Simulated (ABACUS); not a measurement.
# A series of single points on Pt

System: Pt (Fm-3m, 1 atom in the cell).
Method: Kohn-Sham DFT of a periodic cell, PBEsol, PseudoDojo NC SR 0.4.1 PBEsol standard, no spin polarisation (ABACUS 3.10.1).

The 7 runs differ only in the geometry, by an even scaling of the cell at fixed fractional positions. The structure derives from an entry of the Crystallography Open Database.

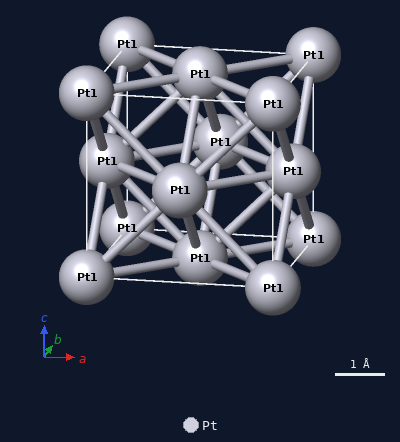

Figure 1. The structure of run 4 (ball-and-stick view of the cell 4 times as large as that of the calculation, set on its symmetry axes, seen slightly off an axis; atoms are numbered from 1 in the order of the input). An atom can appear more than once, as a periodic image.

## Input file of run 4
```
INPUT_PARAMETERS
suffix              Pt
calculation         scf
basis_type          pw
pseudo_dir          ./
symmetry            1
dft_functional      pbesol
ecutwfc             84
pseudo_rcut         7
nspin               1
nbands              13
ks_solver           dav
smearing_method     fd
smearing_sigma      0.00367493
scf_thr             1e-08
scf_nmax            100
mixing_type         broyden
mixing_beta         0.7
cal_force           1
cal_stress          1
kpar                4
```

## File STRU of run 4
```
ATOMIC_SPECIES
Pt 195.0840 Pt.upf

LATTICE_CONSTANT
1.8897261246

LATTICE_VECTORS
0.0000000000 1.9609000000 1.9609000000
1.9609000000 0.0000000000 1.9609000000
1.9609000000 1.9609000000 0.0000000000

ATOMIC_POSITIONS
Direct

Pt
0.0
1
0.0000000000 0.0000000000 0.0000000000 1 1 1
```

## File KPT of run 4
```
K_POINTS
0
Gamma
12 12 12 0 0 0
```

Command:
```bash
OMP_NUM_THREADS=1 mpirun -np 4 abacus > log
```

Lattice vectors (Å) and fractional positions of run 4:
```
   0.000000    1.960900    1.960900
   1.960900    0.000000    1.960900
   1.960900    1.960900    0.000000
Pt  0.000000  0.000000  0.000000
```

Run 3 differs from it as follows:
```diff
-0.0000000000 1.9609000000 1.9609000000
-1.9609000000 0.0000000000 1.9609000000
-1.9609000000 1.9609000000 0.0000000000
+0.0000000000 1.9477392008 1.9477392008
+1.9477392008 0.0000000000 1.9477392008
+1.9477392008 1.9477392008 0.0000000000
```

## Results, with one run withheld

```csv
run,volume per atom (Å³),"free energy per atom, from the lowest run given (meV)",pressure (GPa)
1,14.175,47.79,19.32
2,14.477,18.76,11.61
3,14.778,?,?
4,15.080,0.00,−1.17
5,15.381,7.24,−6.45
6,15.683,23.83,−11.10
7,15.985,48.63,−15.19
```

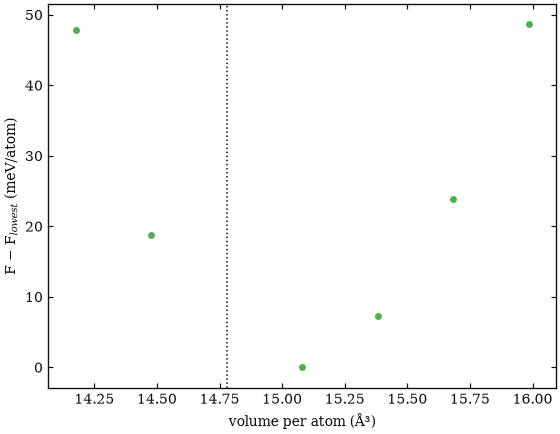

Figure 2. Free energy per atom of the runs given; the dotted line marks run 3.

Fit the runs given and predict run 3.

A cubic polynomial in V^(−2/3) (the Birch–Murnaghan form), fitted to the 6 runs given, misses them by at most 0.02 meV per atom. With x = V^(−2/3) − 0.16363 Å⁻², it reads F = 0.26827 − 1440.4 x + 1.1135e+06 x² + 4.4073e+06 x³ (meV per atom). At run 3 it gives 3.39 meV per atom, and the run itself gives 3.36. The slope of the fit gives a pressure −dF/dV of 4.85 GPa there, and the run prints 4.81 GPa. The fit has its minimum at 15.019 Å³ per atom, where V d²F/dV² gives 287 GPa: the bulk modulus at this level, since symmetry fixes the shape and the positions.

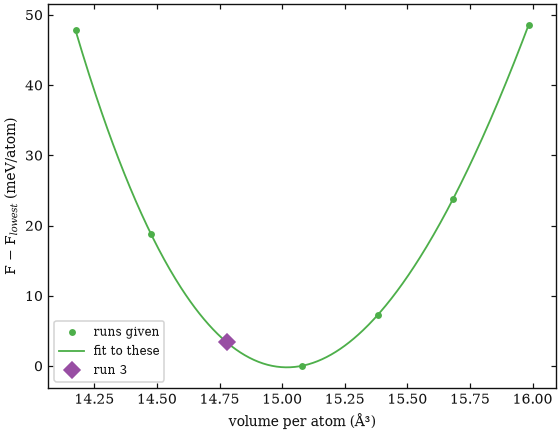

Figure 3. The fit and the withheld run.

## Some lines of the output (run 3)
```
[...]
                          Volume (Bohr^3) = 99.7284
                             Volume (A^3) = 14.7782
 E_Fermi        1.8483490380         25.1480788098
 E_Fermi        1.7407127957         23.6836126033
 E_Fermi        1.7722788110         24.1130902742
 E_Fermi        1.7689089477         24.0672409322
 E_Fermi        1.7691627932         24.0706946777
 E_KS(sigma->0) -261.1133911714      -3552.6299440337
 E_Fermi        1.7691380787         24.0703584196
 final etot is -3552.6376508 eV
 EFERMI = 24.07035842 eV
 TOTAL-PRESSURE: 48.122324 KBAR
 !FINAL_ETOT_IS -3552.6376508318994638 eV
```

Notes: Spin–orbit coupling is left out, which matters for Pt.

Timing: 7 timed runs behind this (PBEsol equation of state) needed 6.8 to 12 s of wall time each (median 7.3 s), on 4 MPI ranks of AMD EPYC 7571. The hosts were shared with other jobs.
